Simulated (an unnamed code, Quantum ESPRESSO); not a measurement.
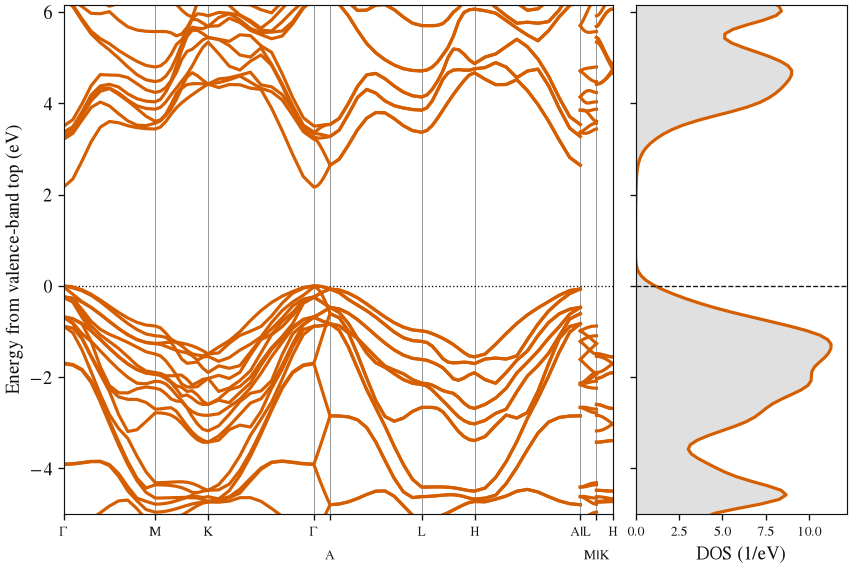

Band structure and density of states. Energies are counted from the top of the valence band. The DOS curve is built from the levels of the k mesh with Gaussians 0.55 eV wide, which also blur the band edges; ripples of that width can come from the mesh.

**Which system does the plot belong to?**
A. rocksalt MgO, space group Fm-3m, 2 atoms in the primitive cell (cubic a = 4.194 Å); revPBE
B. CuO, space group C2/c, 4 atoms in the primitive cell (a = 2.90 Å, b = 2.90 Å, c = 5.13 Å, α = 97.69°, β = 97.69°, γ = 72.31°); LDA
C. ZnS, space group P6_3mc (No. 186), 12 atoms in the cell (a = 3.812 Å, c = 18.690 Å (hexagonal axes)); PBE

C. The bands leave a gap. The gap along this path is 2.17 eV and direct: both edges lie at Γ. At A the top valence band lies only 0.07 eV lower. Two bands meet at the valence-band top at Γ: it is doubly degenerate (spin aside). The next level lies only 0.02 eV lower. The top valence band spans 1.6 eV and the lowest conduction band 2.5 eV. A hexagonal (primitive) lattice: the path Γ–M–K–Γ–A–L–H–A|L–M|K–H runs through the special points of its Brillouin zone.

Computed with the unnamed code: PBE, unnamed-code PAW earlier set, no spin polarisation, no spin-orbit coupling, 8×8×2 k mesh, 800 eV cutoff, Fermi-Dirac smearing of 0.05 eV.

The cell's inner coordinates are idealised or old. LDA, GGA and most meta-GGA functionals understate gaps.

Wall time of the runs, where recorded: LDA band structure in the unnamed code (4 atoms), 39 s on 2 threads of AMD EPYC 7R13 (Zen 3). The hosts were shared, so the times are rough. The unnamed code was a development build.
